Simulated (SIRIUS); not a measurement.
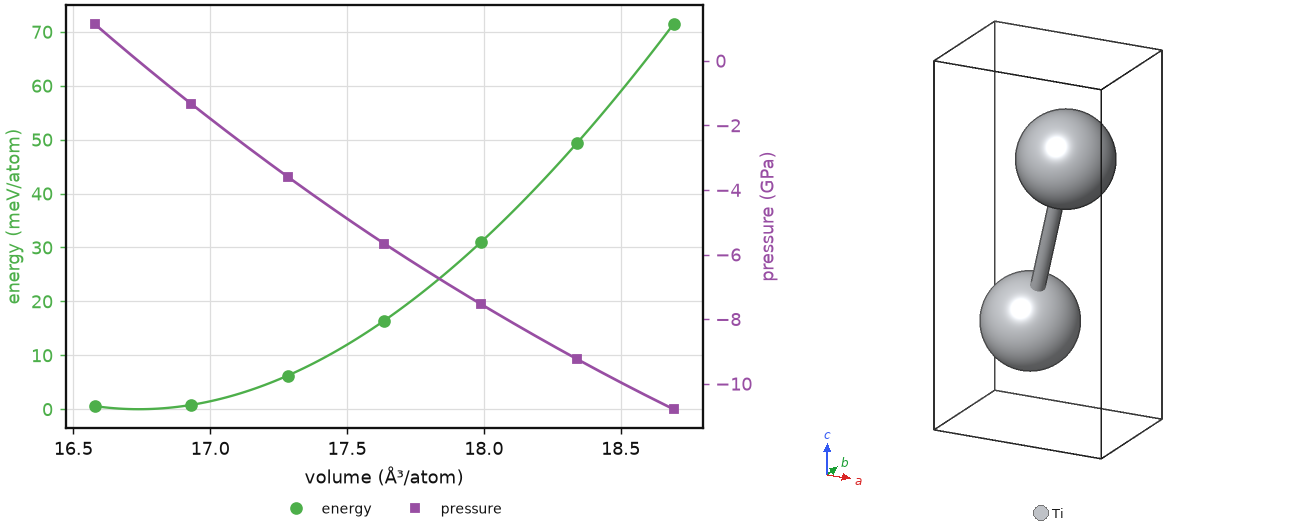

The picture above shows the energy and pressure against volume for Ti, space group P6_3/mmc (No. 194). The conventional cell is drawn beside the plot.

Structure:
```
CELL_PARAMETERS angstrom
2.95000 0.00000 0.00000
-1.47500 2.55477 0.00000
0.00000 0.00000 4.68000
ATOMIC_POSITIONS crystal
Ti 0.66667 0.33333 0.75000
Ti 0.33333 0.66667 0.25000
```

Method: plane-wave DFT, no spin polarisation; energies at scaled volumes of the given cell, shape and fractions fixed, counted from the fit's minimum, third-order Birch-Murnaghan fit (SIRIUS 7.10.0). Level: PBEsol.

k mesh 10×10×6; occupations Fermi–Dirac; smearing width 0.05 eV; potentials dojo sr pbesol 0.4.1 standard; wave cutoff 1152 eV; density cutoff 4606 eV.

**What equilibrium volume and bulk modulus follow from the curve?**

A third-order Birch–Murnaghan fit gives V0 = 16.74 Å³/atom, B0 = 118 GPa and B′ = 3.5.

**What does the pressure do across the range?**

It falls from 1.14 GPa at volume 16.58 Å³/atom to −10.79 GPa at 18.69 Å³/atom, and changes sign near 16.74 Å³/atom.

Limits of the calculation: the atomic fractions, and in a volume scan the shape, are frozen while scaling, which makes layered, chain and framework solids too stiff.

The PBEsol equation of state behind this (2 atoms in its input) needed 8.8 min on one thread of Arm Neoverse V1. The host was shared with other jobs.
